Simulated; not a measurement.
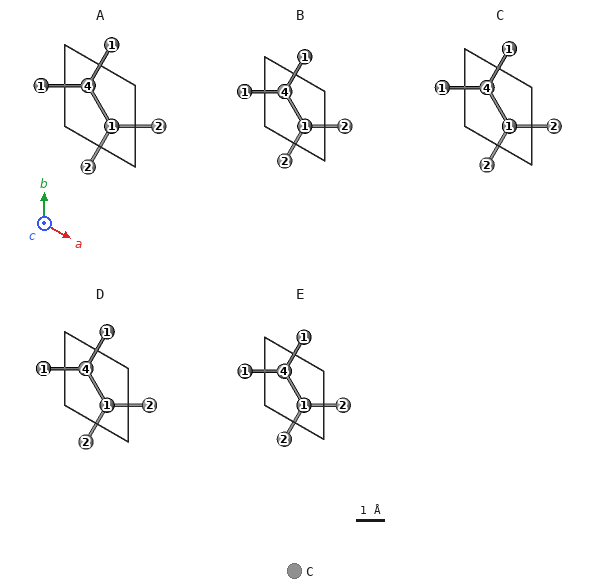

5 geometries from one relaxation of crystalline C (a generated structure, set up in P6_3/mmc) (coarse preliminary run), in shuffled order. A ball-and-stick model of the cell of the calculation, seen along the c axis.

Case: Ge → C on all its sites, cell and atoms relaxed.

These are results of DFT PBEsol, scalar-relativistic, plane waves, PAW, not measurements. Set-up: plane-wave cutoff 420 eV; k-point mesh 6 × 6 × 4; occupations gaussian; smearing width 0.1 eV; no spin polarisation; cell and atoms relaxed; force threshold 0.05 eV/Å; at most 60 steps.

**Put them in the order of the run, from the start to the converged end.**

A, C, D, B, E. They are steps 0, 1, 2, 3, 10, at +6.496 eV per cell of the calculation, +3.671 eV per cell of the calculation, +1.409 eV per cell of the calculation, +0.108 eV per cell of the calculation relative to the last. Over 7 accepted moves (10 points after the start) the energy falls by 6.496 eV per cell of the calculation. Largest force component: 0.24 eV/Å at the start, 0.0018 eV/Å at the end. Pressure: −83.86 GPa at the start and −0.01 GPa at the end. The line search rejected the trial step at point 4 of the run, counted from 0. The SCF was repeated twice at an unchanged geometry on a basis and grid sized afresh for the cell, which shifted the energy by 14.6 meV per cell of the calculation at most. The atoms keep their places relative to the cell (all moves are under 0.005 Å). Cell: a = b 2.993 → 2.499 Å (−16.5 %), c 4.939 → 4.160 Å (−15.8 %). Volume −41.3 %. Some distances before and after: C–C 1.836 → 1.534 Å, C–C 1.848 → 1.558 Å. The space group stays P6_3/mmc (No. 194). Cost: 13 s on 1 thread of Intel(R) Xeon(R) Platinum 8175M CPU @ 2.50GHz (Skylake/Cascade Lake), on a shared host, peak memory 0.34 GiB.
